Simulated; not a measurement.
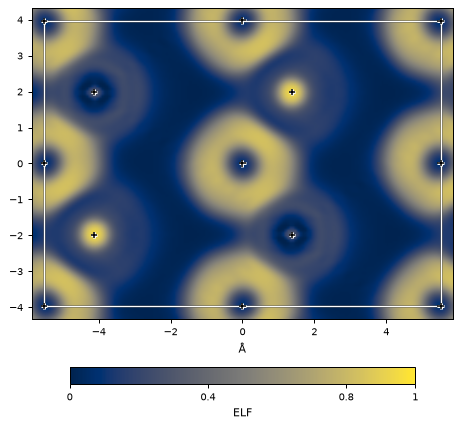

The electron localisation function on a plane through atoms (crosses mark nuclei in the plane).

Theory: Kohn-Sham DFT of a periodic cell, r2SCAN, built-in PAW.

Candidates:
A. GaCuSe2, a = 5.62 Å, b = 5.62 Å, c = 11.03 Å, α = 90.00°, β = 90.00°, γ = 90.00°. Space group I-42d.
B. SiO2, a = 4.92 Å, b = 4.92 Å, c = 5.43 Å, α = 90.00°, β = 90.00°, γ = 120.00°. Space group P3₂21; a cell that goes back to a database of computed crystals (as listed there, or changed since), not necessarily the ambient phase.

Which candidate gave the map?

Candidate A: GaCuSe2 on the (110) plane of the conventional cell, which holds Se, Ga and Cu. Ga–Se (2.42 Å): the ELF is about 0.70 at the midpoint. Cu–Se (2.42 Å): the ELF is about 0.50 at the midpoint.

Time and hardware: of two timed runs behind this (r2SCAN band structure), the shorter needed 9.8 s of wall time and the longer 69 s, on 4 threads of Intel Xeon 6975P-C (Granite Rapids) or Intel Xeon Platinum 8259CL (Skylake/Cascade Lake). Shared hosts; development build.
